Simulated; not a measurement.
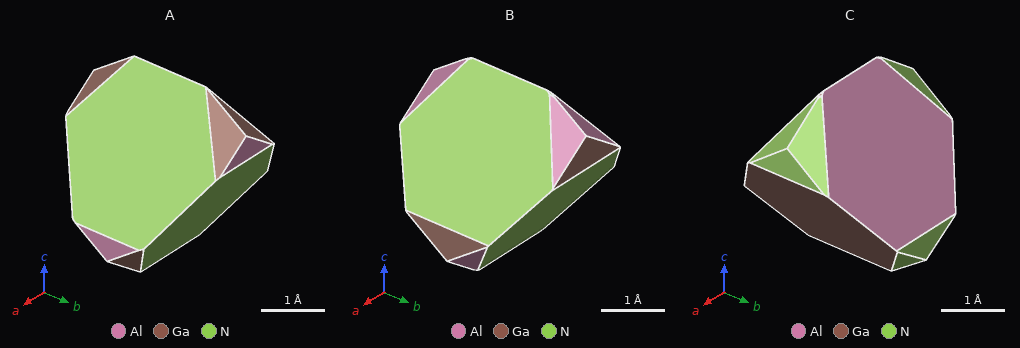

Computed Voronoi cells of the 3 sites of this structure, drawn to one scale and in one orientation; each face has the colour of the neighbour behind it.

AlGaN2, space group P-4m2 (No. 115), a = 3.168 Å, b = 3.168 Å, c = 4.463 Å, α = 90.00°, β = 90.00°, γ = 90.00°

| site | Wyckoff | x | y | z |
| --- | --- | --- | --- | --- |
| Al | 1c | 0.5000 | 0.5000 | 0.5000 |
| Ga | 1a | 0.0000 | 0.0000 | 0.0000 |
| N | 2g | 0.5000 | 0.0000 | 0.2617 |

The structure is the input geometry of an electronic-structure calculation and need not be at equilibrium.

**Which cell belongs to which site?**

A is Al (12 faces above 1 % of the solid angle, 10.8 Å³, mostly facing N); B is Ga (16 faces above 1 % of the solid angle, 11.6 Å³, mostly facing N); C is N (10 faces above 1 % of the solid angle, 11.2 Å³, facing Al 45 %, Ga 43 %, N 12 %).

A run of the PBE single point behind this (16 atoms in its input) took 3.3 s (wall time) on 4 threads of Arm Neoverse V1, with a peak memory of 0.56 GiB. The host was shared with other jobs. The program was a development build.
